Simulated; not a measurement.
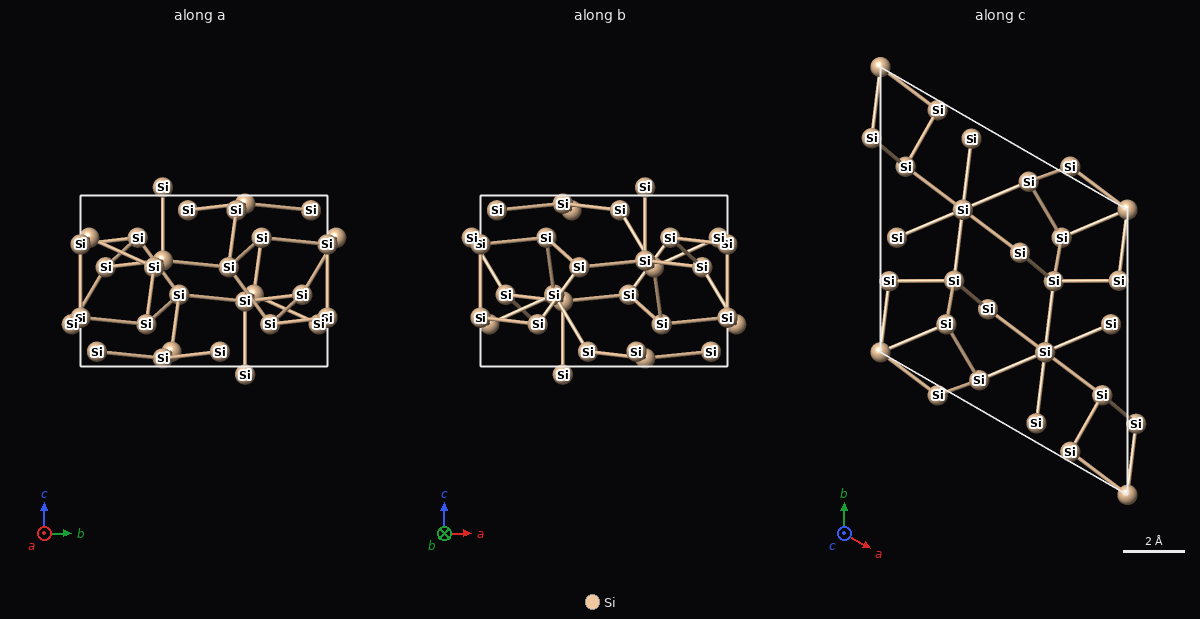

We look at a ball-and-stick model of the crystal along the a axis, along the b axis and along the c axis. The wireframe shows the conventional unit cell.

The composition is Si.

Q: What surrounds each Si atom?

A: Each Si has four Si at about 2.4 Å.

Q: Describe the bonded network.

A: The bonds build a three-dimensional framework.

The structure comes from a structure listed in the Materials Project. Atoms and cell were optimised with DFT PBE, scalar-relativistic, plane waves, PAW.

Run time: the PBE cell relaxation behind this (8 atoms in its input) took 51 s of wall time on one thread (processor not recorded). The program was a development build.
